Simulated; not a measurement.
# Geometry relaxation, with input and output: Ta$_{3}$Ge (part 3 of 3)

The same run, continued: Ta$_{3}$Ge (32 atoms in the cell); DFT PBE, scalar-relativistic, plane waves, PAW, no spin polarisation; cutoff 420 eV, 4×4×8 k-mesh, Gaussian smearing of 0.1 eV. The structure derives from a Materials Project entry. It belongs to a series of runs on one base structure; here: structure listed in a database for this formula (P4_2/n, No. 86).

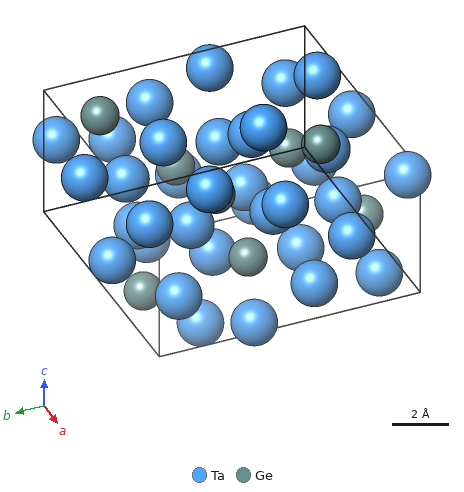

Figure 1. The geometry at step 4 of the log (spheres-only view of the cell of the calculation, seen at an oblique angle).

The program's output, continued
```
--- Relaxed structure (5 steps of the walk, 4 accepted, 1 SCFs on fresh bases) ---
  F+E_penalty+E_count = -272742.94676119 eV   max|allowed force component| = 3.972e-3 eV/Å   (the final SCF, on the basis selected at the relaxed cell)
  cell:  # Å, volume = 560.2593 Å³
    - [10.309022441671608, -5.356680897037074e-33, 0.0]
    - [-5.296492985466609e-33, 10.309022441671608, 0.0]
    - [0.0, 0.0, 5.271741683365881]
  atoms:
    - { symbol: Ta, position: [0.6496723203979211, 0.517549461170965, 0.720407780604939] }
    - { symbol: Ta, position: [0.982450538829035, 0.14967232039792114, 0.22040778060493899] }
    - { symbol: Ta, position: [0.41478853267981625, 0.0988415445396164, 0.5323862957049699] }
    - { symbol: Ta, position: [0.9011584554603835, 0.41478853267981625, 0.4676137042950301] }
    - { symbol: Ta, position: [0.8119399111404862, 0.7124642948575798, 0.48580294924356987] }
    - { symbol: Ta, position: [0.21246429485757976, 0.6880600888595139, 0.98580294924357] }
    - { symbol: Ta, position: [0.850327679602079, 0.982450538829035, 0.7795922193950611] }
    - { symbol: Ta, position: [0.7124642948575798, 0.18806008885951392, 0.5141970507564302] }
    - { symbol: Ta, position: [0.5988415445396165, 0.08521146732018378, 0.03238629570496988] }
    - { symbol: Ta, position: [0.14967232039792114, 0.017549461170965112, 0.7795922193950611] }
    - { symbol: Ta, position: [0.3503276796020789, 0.4824505388290349, 0.720407780604939] }
    - { symbol: Ta, position: [0.7875357051424203, 0.3119399111404861, 0.98580294924357] }
    - { symbol: Ta, position: [0.4824505388290349, 0.6496723203979211, 0.279592219395061] }
    - { symbol: Ta, position: [0.08521146732018378, 0.40115845546038353, 0.9676137042950301] }
    - { symbol: Ta, position: [0.3119399111404861, 0.21246429485757976, 0.014197050756430185] }
    - { symbol: Ta, position: [0.517549461170965, 0.3503276796020789, 0.279592219395061] }
    - { symbol: Ta, position: [0.017549461170965112, 0.850327679602079, 0.22040778060493899] }
    - { symbol: Ta, position: [0.40115845546038353, 0.9147885326798162, 0.03238629570496988] }
    - { symbol: Ta, position: [0.6880600888595139, 0.7875357051424203, 0.014197050756430185] }
    - { symbol: Ta, position: [0.9147885326798162, 0.5988415445396165, 0.9676137042950301] }
    - { symbol: Ta, position: [0.0988415445396164, 0.5852114673201838, 0.4676137042950301] }
    - { symbol: Ta, position: [0.2875357051424203, 0.8119399111404862, 0.5141970507564302] }
    - { symbol: Ta, position: [0.18806008885951392, 0.2875357051424203, 0.48580294924356987] }
    - { symbol: Ta, position: [0.5852114673201838, 0.9011584554603835, 0.5323862957049699] }
    - { symbol: Ge, position: [0.7963840577480815, 0.9715803208490387, 0.2830100220899734] }
    - { symbol: Ge, position: [0.5284196791509614, 0.2963840577480813, 0.7830100220899735] }
    - { symbol: Ge, position: [0.028419679150961354, 0.7963840577480815, 0.7169899779100266] }
    - { symbol: Ge, position: [0.4715803208490386, 0.7036159422519186, 0.7830100220899735] }
    - { symbol: Ge, position: [0.9715803208490387, 0.2036159422519187, 0.7169899779100266] }
    - { symbol: Ge, position: [0.2963840577480813, 0.4715803208490386, 0.21698997791002658] }
    - { symbol: Ge, position: [0.2036159422519187, 0.028419679150961354, 0.2830100220899734] }
    - { symbol: Ge, position: [0.7036159422519186, 0.5284196791509614, 0.21698997791002658] }
```

Trajectory as extended XYZ (Å, eV, eV/Å), 6 frames, from step=1 to step=6
```
32
Lattice="10.2620 0.0000 0.0000 0.0000 10.2620 0.0000 0.0000 0.0000 5.2536" Properties=species:S:1:pos:R:3:forces:R:3 step=1 energy=-272742.88649 pressure_GPa=2.62
Ta    6.6636    5.3149    3.7815    0.0293   0.0053  -0.0051
Ta   10.0781    1.5326    1.1547   -0.0053   0.0293  -0.0051
Ta    4.2551    1.0163    2.8041    0.0227  -0.0053  -0.0009
Ta    9.2457    4.2551    2.4495    0.0053   0.0227   0.0009
Ta    8.3356    7.3126    2.5457   -0.0176   0.0079   0.0900
Ta    2.1816    7.0575    5.1725    0.0079   0.0176   0.0900
Ta    8.7294   10.0781    4.0989   -0.0293  -0.0053   0.0051
Ta    7.3126    1.9264    2.7078    0.0079   0.0176  -0.0900
Ta    6.1474    0.8759    0.1773   -0.0053  -0.0227  -0.0009
Ta    1.5326    0.1839    4.0989    0.0293   0.0053   0.0051
Ta    3.5984    4.9471    3.7815   -0.0293  -0.0053  -0.0051
Ta    8.0804    3.2046    5.1725   -0.0079  -0.0176   0.0900
Ta    4.9471    6.6636    1.4721   -0.0053   0.0293   0.0051
Ta    0.8759    4.1147    5.0763   -0.0227   0.0053   0.0009
Ta    3.2046    2.1816    0.0810   -0.0176   0.0079  -0.0900
Ta    5.3149    3.5984    1.4721    0.0053  -0.0293   0.0051
Ta    0.1839    8.7294    1.1547    0.0053  -0.0293  -0.0051
Ta    4.1147    9.3862    0.1773    0.0053   0.0227  -0.0009
Ta    7.0575    8.0804    0.0810    0.0176  -0.0079  -0.0900
Ta    9.3862    6.1474    5.0763    0.0227  -0.0053   0.0009
Ta    1.0163    6.0069    2.4495   -0.0053  -0.0227   0.0009
Ta    2.9494    8.3356    2.7078   -0.0079  -0.0176  -0.0900
Ta    1.9264    2.9494    2.5457    0.0176  -0.0079   0.0900
Ta    6.0069    9.2457    2.8041   -0.0227   0.0053  -0.0009
Ge    8.1726    9.9664    1.4910    0.0060   0.0229   0.0021
Ge    5.4267    3.0416    4.1178   -0.0229   0.0060   0.0021
Ge    0.2957    8.1726    3.7626   -0.0229   0.0060  -0.0021
Ge    4.8353    7.2205    4.1178    0.0229  -0.0060   0.0021
Ge    9.9664    2.0894    3.7626    0.0229  -0.0060  -0.0021
Ge    3.0416    4.8353    1.1358    0.0060   0.0229  -0.0021
Ge    2.0894    0.2957    1.4910   -0.0060  -0.0229   0.0021
Ge    7.2205    5.4267    1.1358   -0.0060  -0.0229  -0.0021
32
Lattice="10.4245 0.0000 0.0000 0.0000 10.4245 0.0000 0.0000 0.0000 5.3206" Properties=species:S:1:pos:R:3:forces:R:3 step=2 energy=-272742.57377 pressure_GPa=-6.00 accepted=F
Ta    6.7588    5.3901    3.8460    0.1724   0.0326  -0.0300
Ta   10.2466    1.5466    1.1857   -0.0326   0.1724  -0.0300
Ta    4.3258    1.0273    2.8238   -0.0149  -0.0076  -0.0097
Ta    9.3972    4.3258    2.4968    0.0076  -0.0149   0.0097
Ta    8.4604    7.4251    2.5979    0.0204   0.0191  -0.1374
Ta    2.2129    7.1763    5.2582    0.0191  -0.0204  -0.1374
Ta    8.8779   10.2466    4.1349   -0.1724  -0.0326   0.0300
Ta    7.4251    1.9641    2.7227    0.0191  -0.0204   0.1374
Ta    6.2395    0.8865    0.1635   -0.0076   0.0149  -0.0097
Ta    1.5466    0.1779    4.1349    0.1724   0.0326   0.0300
Ta    3.6656    5.0344    3.8460   -0.1724  -0.0326  -0.0300
Ta    8.2116    3.2482    5.2582   -0.0191   0.0204  -0.1374
Ta    5.0344    6.7588    1.4746   -0.0326   0.1724   0.0300
Ta    0.8865    4.1850    5.1571    0.0149   0.0076   0.0097
Ta    3.2482    2.2129    0.0624    0.0204   0.0191   0.1374
Ta    5.3901    3.6656    1.4746    0.0326  -0.1724   0.0300
Ta    0.1779    8.8779    1.1857    0.0326  -0.1724  -0.0300
Ta    4.1850    9.5380    0.1635    0.0076  -0.0149  -0.0097
Ta    7.1763    8.2116    0.0624   -0.0204  -0.0191   0.1374
Ta    9.5380    6.2395    5.1571   -0.0149  -0.0076   0.0097
Ta    1.0273    6.0987    2.4968   -0.0076   0.0149   0.0097
Ta    2.9994    8.4604    2.7227   -0.0191   0.0204   0.1374
Ta    1.9641    2.9994    2.5979   -0.0204  -0.0191  -0.1374
Ta    6.0987    9.3972    2.8238    0.0149   0.0076  -0.0097
Ge    8.2947   10.1271    1.4965   -0.0063   0.0012   0.0117
Ge    5.5096    3.0824    4.1568   -0.0012  -0.0063   0.0117
Ge    0.2974    8.2947    3.8241   -0.0012  -0.0063  -0.0117
Ge    4.9149    7.3420    4.1568    0.0012   0.0063   0.0117
Ge   10.1271    2.1298    3.8241    0.0012   0.0063  -0.0117
Ge    3.0824    4.9149    1.1638   -0.0063   0.0012  -0.0117
Ge    2.1298    0.2974    1.4965    0.0063  -0.0012   0.0117
Ge    7.3420    5.5096    1.1638    0.0063  -0.0012  -0.0117
32
Lattice="10.3104 0.0000 0.0000 0.0000 10.3104 0.0000 0.0000 0.0000 5.2733" Properties=species:S:1:pos:R:3:forces:R:3 step=3 energy=-272742.94345 pressure_GPa=-0.12
Ta    6.6976    5.3371    3.8010    0.0018  -0.0020  -0.0103
Ta   10.1285    1.5424    1.1644    0.0020   0.0018  -0.0103
Ta    4.2767    1.0194    2.8074    0.0057  -0.0072  -0.0043
Ta    9.2910    4.2767    2.4659    0.0072   0.0057   0.0043
Ta    8.3705    7.3473    2.5635    0.0149  -0.0099  -0.0168
Ta    2.1921    7.0951    5.2001   -0.0099  -0.0149  -0.0168
Ta    8.7679   10.1285    4.1090   -0.0018   0.0020   0.0103
Ta    7.3473    1.9399    2.7099   -0.0099  -0.0149   0.0168
Ta    6.1746    0.8785    0.1707   -0.0072  -0.0057  -0.0043
Ta    1.5424    0.1819    4.1090    0.0018  -0.0020   0.0103
Ta    3.6128    4.9733    3.8010   -0.0018   0.0020  -0.0103
Ta    8.1182    3.2153    5.2001    0.0099   0.0149  -0.0168
Ta    4.9733    6.6976    1.4723    0.0020   0.0018   0.0103
Ta    0.8785    4.1358    5.1026   -0.0057   0.0072   0.0043
Ta    3.2153    2.1921    0.0732    0.0149  -0.0099   0.0168
Ta    5.3371    3.6128    1.4723   -0.0020  -0.0018   0.0103
Ta    0.1819    8.7679    1.1644   -0.0020  -0.0018  -0.0103
Ta    4.1358    9.4319    0.1707    0.0072   0.0057  -0.0043
Ta    7.0951    8.1182    0.0732   -0.0149   0.0099   0.0168
Ta    9.4319    6.1746    5.1026    0.0057  -0.0072   0.0043
Ta    1.0194    6.0337    2.4659   -0.0072  -0.0057   0.0043
Ta    2.9631    8.3705    2.7099    0.0099   0.0149   0.0168
Ta    1.9399    2.9631    2.5635   -0.0149   0.0099  -0.0168
Ta    6.0337    9.2910    2.8074   -0.0057   0.0072  -0.0043
Ge    8.2100   10.0153    1.4914    0.0051   0.0099   0.0004
Ge    5.4503    3.0549    4.1281   -0.0099   0.0051   0.0004
Ge    0.2951    8.2100    3.7819   -0.0099   0.0051  -0.0004
Ge    4.8601    7.2555    4.1281    0.0099  -0.0051   0.0004
Ge   10.0153    2.1003    3.7819    0.0099  -0.0051  -0.0004
Ge    3.0549    4.8601    1.1452    0.0051   0.0099  -0.0004
Ge    2.1003    0.2951    1.4914   -0.0051  -0.0099   0.0004
Ge    7.2555    5.4503    1.1452   -0.0051  -0.0099  -0.0004
32
Lattice="10.3094 0.0000 0.0000 0.0000 10.3094 0.0000 0.0000 0.0000 5.2721" Properties=species:S:1:pos:R:3:forces:R:3 step=4 energy=-272742.94398 pressure_GPa=-0.02
Ta    6.6970    5.3363    3.7983    0.0075   0.0005  -0.0053
Ta   10.1278    1.5423    1.1623   -0.0005   0.0075  -0.0053
Ta    4.2763    1.0192    2.8074    0.0013   0.0013   0.0016
Ta    9.2902    4.2763    2.4647   -0.0013   0.0013  -0.0016
Ta    8.3714    7.3449    2.5604   -0.0020   0.0085   0.0123
Ta    2.1902    7.0927    5.1964    0.0085   0.0020   0.0123
Ta    8.7671   10.1278    4.1098   -0.0075  -0.0005   0.0053
Ta    7.3449    1.9380    2.7117    0.0085   0.0020  -0.0123
Ta    6.1739    0.8784    0.1714    0.0013  -0.0013   0.0016
Ta    1.5423    0.1816    4.1098    0.0075   0.0005   0.0053
Ta    3.6124    4.9731    3.7983   -0.0075  -0.0005  -0.0053
Ta    8.1192    3.2167    5.1964   -0.0085  -0.0020   0.0123
Ta    4.9731    6.6970    1.4738   -0.0005   0.0075   0.0053
Ta    0.8784    4.1355    5.1007   -0.0013  -0.0013  -0.0016
Ta    3.2167    2.1902    0.0757   -0.0020   0.0085  -0.0123
Ta    5.3363    3.6124    1.4738    0.0005  -0.0075   0.0053
Ta    0.1816    8.7671    1.1623    0.0005  -0.0075  -0.0053
Ta    4.1355    9.4310    0.1714   -0.0013   0.0013   0.0016
Ta    7.0927    8.1192    0.0757    0.0020  -0.0085  -0.0123
Ta    9.4310    6.1739    5.1007    0.0013   0.0013  -0.0016
Ta    1.0192    6.0331    2.4647    0.0013  -0.0013  -0.0016
Ta    2.9645    8.3714    2.7117   -0.0085  -0.0020  -0.0123
Ta    1.9380    2.9645    2.5604    0.0020  -0.0085   0.0123
Ta    6.0331    9.2902    2.8074   -0.0013  -0.0013   0.0016
Ge    8.2097   10.0151    1.4926    0.0033   0.0069  -0.0006
Ge    5.4490    3.0550    4.1286   -0.0069   0.0033  -0.0006
Ge    0.2943    8.2097    3.7795   -0.0069   0.0033   0.0006
Ge    4.8604    7.2544    4.1286    0.0069  -0.0033  -0.0006
Ge   10.0151    2.0997    3.7795    0.0069  -0.0033   0.0006
Ge    3.0550    4.8604    1.1435    0.0033   0.0069   0.0006
Ge    2.0997    0.2943    1.4926   -0.0033  -0.0069  -0.0006
Ge    7.2544    5.4490    1.1435   -0.0033  -0.0069   0.0006
32
Lattice="10.3090 0.0000 0.0000 0.0000 10.3090 0.0000 0.0000 0.0000 5.2717" Properties=species:S:1:pos:R:3:forces:R:3 step=5 energy=-272742.94410 pressure_GPa=0.00
Ta    6.6975    5.3354    3.7978    0.0007  -0.0023   0.0022
Ta   10.1281    1.5430    1.1619    0.0023   0.0007   0.0022
Ta    4.2761    1.0190    2.8066    0.0004  -0.0012  -0.0005
Ta    9.2901    4.2761    2.4651    0.0012   0.0004   0.0005
Ta    8.3703    7.3448    2.5610   -0.0014   0.0011  -0.0030
Ta    2.1903    7.0932    5.1969    0.0011   0.0014  -0.0030
Ta    8.7660   10.1281    4.1098   -0.0007   0.0023  -0.0022
Ta    7.3448    1.9387    2.7107    0.0011   0.0014   0.0030
Ta    6.1735    0.8784    0.1707   -0.0012  -0.0004  -0.0005
Ta    1.5430    0.1809    4.1098    0.0007  -0.0023  -0.0022
Ta    3.6115    4.9736    3.7978   -0.0007   0.0023   0.0022
Ta    8.1187    3.2158    5.1969   -0.0011  -0.0014  -0.0030
Ta    4.9736    6.6975    1.4739    0.0023   0.0007  -0.0022
Ta    0.8784    4.1356    5.1010   -0.0004   0.0012   0.0005
Ta    3.2158    2.1903    0.0748   -0.0014   0.0011   0.0030
Ta    5.3354    3.6115    1.4739   -0.0023  -0.0007  -0.0022
Ta    0.1809    8.7660    1.1619   -0.0023  -0.0007   0.0022
Ta    4.1356    9.4306    0.1707    0.0012   0.0004  -0.0005
Ta    7.0932    8.1187    0.0748    0.0014  -0.0011   0.0030
Ta    9.4306    6.1735    5.1010    0.0004  -0.0012   0.0005
Ta    1.0190    6.0330    2.4651   -0.0012  -0.0004   0.0005
Ta    2.9642    8.3703    2.7107   -0.0011  -0.0014   0.0030
Ta    1.9387    2.9642    2.5610    0.0014  -0.0011  -0.0030
Ta    6.0330    9.2901    2.8066   -0.0004   0.0012  -0.0005
Ge    8.2099   10.0160    1.4920   -0.0032  -0.0040   0.0029
Ge    5.4475    3.0554    4.1278    0.0040  -0.0032   0.0029
Ge    0.2930    8.2099    3.7798    0.0040  -0.0032  -0.0029
Ge    4.8615    7.2536    4.1278   -0.0040   0.0032   0.0029
Ge   10.0160    2.0991    3.7798   -0.0040   0.0032  -0.0029
Ge    3.0554    4.8615    1.1439   -0.0032  -0.0040  -0.0029
Ge    2.0991    0.2930    1.4920    0.0032   0.0040   0.0029
Ge    7.2536    5.4475    1.1439    0.0032   0.0040  -0.0029
32
Lattice="10.3090 0.0000 0.0000 0.0000 10.3090 0.0000 0.0000 0.0000 5.2717" Properties=species:S:1:pos:R:3:forces:R:3 step=6 energy=-272742.94676 pressure_GPa=0.01
Ta    6.6975    5.3354    3.7978    0.0007  -0.0023   0.0022
Ta   10.1281    1.5430    1.1619    0.0023   0.0007   0.0022
Ta    4.2761    1.0190    2.8066    0.0004  -0.0012  -0.0005
Ta    9.2901    4.2761    2.4651    0.0012   0.0004   0.0005
Ta    8.3703    7.3448    2.5610   -0.0014   0.0011  -0.0030
Ta    2.1903    7.0932    5.1969    0.0011   0.0014  -0.0030
Ta    8.7660   10.1281    4.1098   -0.0007   0.0023  -0.0022
Ta    7.3448    1.9387    2.7107    0.0011   0.0014   0.0030
Ta    6.1735    0.8784    0.1707   -0.0012  -0.0004  -0.0005
Ta    1.5430    0.1809    4.1098    0.0007  -0.0023  -0.0022
Ta    3.6115    4.9736    3.7978   -0.0007   0.0023   0.0022
Ta    8.1187    3.2158    5.1969   -0.0011  -0.0014  -0.0030
Ta    4.9736    6.6975    1.4739    0.0023   0.0007  -0.0022
Ta    0.8784    4.1356    5.1010   -0.0004   0.0012   0.0005
Ta    3.2158    2.1903    0.0748   -0.0014   0.0011   0.0030
Ta    5.3354    3.6115    1.4739   -0.0023  -0.0007  -0.0022
Ta    0.1809    8.7660    1.1619   -0.0023  -0.0007   0.0022
Ta    4.1356    9.4306    0.1707    0.0012   0.0004  -0.0005
Ta    7.0932    8.1187    0.0748    0.0014  -0.0011   0.0030
Ta    9.4306    6.1735    5.1010    0.0004  -0.0012   0.0005
Ta    1.0190    6.0330    2.4651   -0.0012  -0.0004   0.0005
Ta    2.9642    8.3703    2.7107   -0.0011  -0.0014   0.0030
Ta    1.9387    2.9642    2.5610    0.0014  -0.0011  -0.0030
Ta    6.0330    9.2901    2.8066   -0.0004   0.0012  -0.0005
Ge    8.2099   10.0160    1.4920   -0.0033  -0.0040   0.0029
Ge    5.4475    3.0554    4.1278    0.0040  -0.0033   0.0029
Ge    0.2930    8.2099    3.7798    0.0040  -0.0033  -0.0029
Ge    4.8615    7.2536    4.1278   -0.0040   0.0033   0.0029
Ge   10.0160    2.0991    3.7798   -0.0040   0.0033  -0.0029
Ge    3.0554    4.8615    1.1439   -0.0033  -0.0040  -0.0029
Ge    2.0991    0.2930    1.4920    0.0033   0.0040   0.0029
Ge    7.2536    5.4475    1.1439    0.0033   0.0040  -0.0029
```

Results in brief

| quantity | value |
| --- | --- |
| outcome | converged |
| space group (tolerance 0.01 Å) | P4₂/n (86) |
| electrons treated | 424 |
| free energy | −272742.9468 eV |
| Fermi energy | 17.728 eV |
| gap on the k-point mesh | none (metallic) |
| pressure | 0.01 GPa |
| final volume | 560.26 Å³ |
| largest force (length of the vector) at the end | 0.006 eV/Å |
| final cell | a = 10.309 Å, b = 10.309 Å, c = 5.272 Å, α = 90.00°, β = 90.00°, γ = 90.00° |
| hardware | 4 threads of Arm Neoverse V2, 24 GiB of memory available, shared host |
| wall time | 11 min (CPU time 44 min) |
| peak memory | 4.7 GiB |

Notes

Spin–orbit coupling is left out, which matters for Ta.
